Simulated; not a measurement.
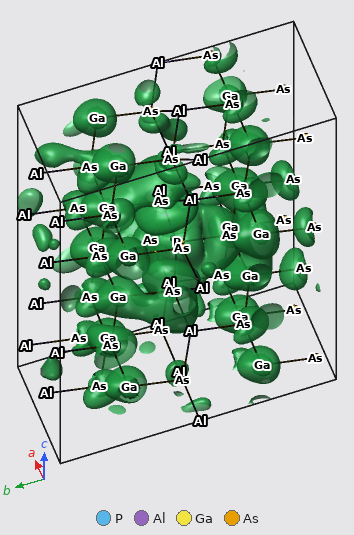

*P on an aluminium site in AlGaAs2 (64-site supercell, relaxed). Density of the Kohn–Sham states between −0.25 and +0.25 eV from the Fermi level, scaled to one electron: green surface at 0.0015 1/Å³, in the supercell (defect at the centre) seen at an oblique angle.*

Host space group R3m; k mesh 2×1×1, Gaussian smearing of 0.05 eV; spin-polarised. The host cell comes from a database of computed structures, not from a measurement. Periodic copies of the defect are only 8.0 Å apart, so its states may overlap. The defect started at one place with small seeded moments; other sites and spin states weren't tried.

Computed with DFT PBE, scalar-relativistic, plane waves, PAW.

Core electrons are frozen (PAW), so the fields are smoothed inside the atomic spheres.

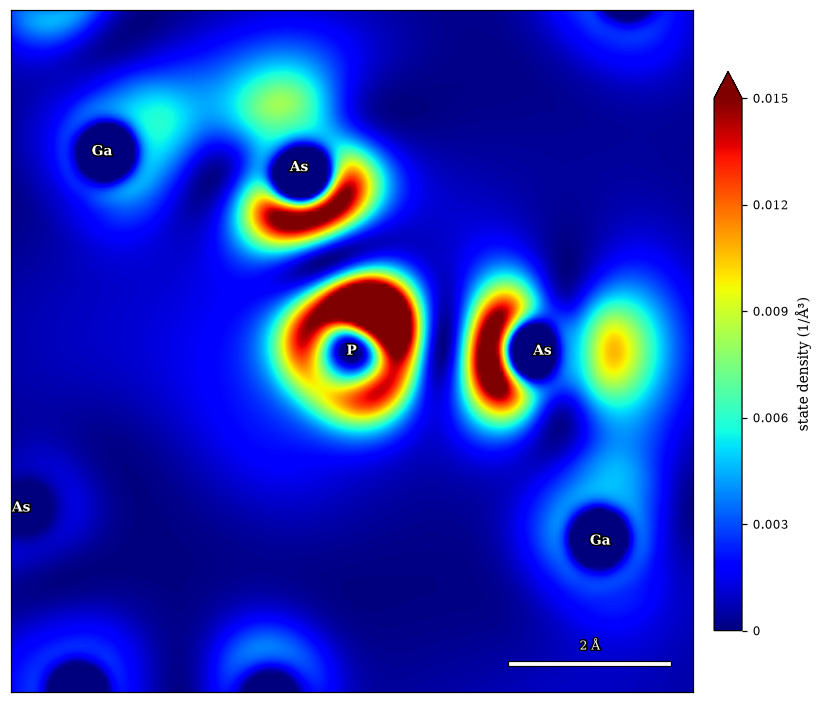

Second picture: a map on a plane through the defect site (centre) and two of its neighbours; periodic copies of the defect may show near the edges.

Is this a localised defect state, and where does it sit?

Answer. The summed density of these states is partly localised: about 35 % of it stands above the even share that like atoms far from the site hold, and about 30 % lies on the five atoms within 2.5 Å of the site, out of 64. The largest shares are on the P atom at the site (under 10 %) and four As atoms 2.4 Å from the site (25 % together). Shares are sums over atomic cells sized by the Bader volumes. The cell has no gap at its Fermi level, and in so small a cell a shallow state also piles up near the site, so this doesn't show a bound level. Projected on a minimal set of atomic orbitals, a measure other than the cells, its character is As 4p (30 %), Ga 4s (25 %) and As 4s (20 %). The window holds 3.0 one-electron states a cell. The perfect supercell's gap on this k mesh is 0.9 eV (semilocal functionals narrow gaps, and a coarse mesh can miss the band edges).

Run times: 2.2 min (state densities), 20 s (perfect supercell) and 4.1 min (neutral defect), on 8 threads of Intel(R) Xeon(R) Platinum 8259CL CPU @ 2.50GHz (Skylake/Cascade Lake), on a shared host.
